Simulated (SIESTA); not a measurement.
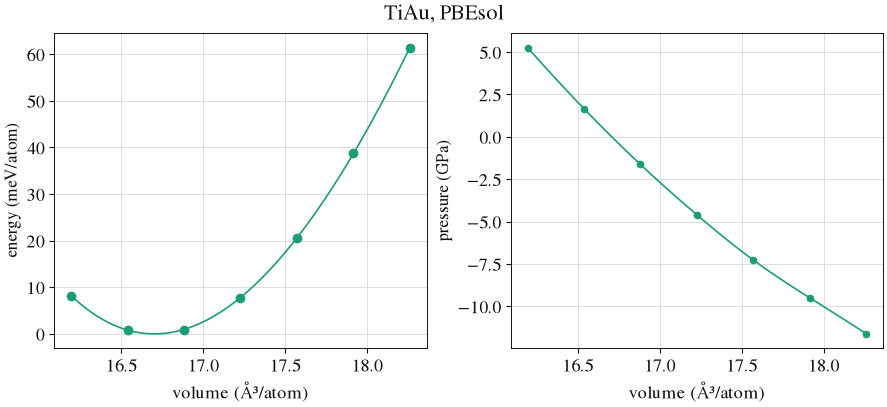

Calculation (SIESTA 5.4.2): DFT in numerical atomic orbitals with pseudopotentials, no spin polarisation; energies at scaled volumes of the given cell, shape and fractions fixed, counted from the fit's minimum, third-order Birch-Murnaghan fit. Level: PBEsol.

- k mesh: 8×8×8
- occupations: Fermi–Dirac
- smearing width: 0.05 eV
- potentials: PseudoDojo 0.4 standard, converted to PSML, two zetas on semicore shells
- program settings: basis DZP, mesh cutoff 800 Ry

Cell as given: a = 3.254 Å, b = 3.254 Å, c = 3.254 Å, α = 90.00°, β = 90.00°, γ = 90.00°; 2 atoms.

**Figure.** Energy and pressure against volume for TiAu, space group Pm-3m (No. 221).

A third-order Birch–Murnaghan fit gives V0 = 16.70 Å³/atom, B0 = 161 GPa and B′ = 4.8. The energy is 8.21 meV/atom at volume 16.19 Å³/atom and 61.41 meV/atom at 18.26 Å³/atom; the lowest computed point is at volume 16.54 Å³/atom (0.91 meV/atom). The pressure falls from 5.27 GPa at volume 16.19 Å³/atom to −11.62 GPa at 18.26 Å³/atom, and changes sign near 16.71 Å³/atom.

Keep in mind: mulliken charges of long orbitals; short basis over semicore shells; spin-orbit coupling left out, heavy elements.

The PBEsol equation of state behind this (2 atoms in its input) took 6.9 min on one thread of Arm Neoverse V2. The host was shared with other jobs.
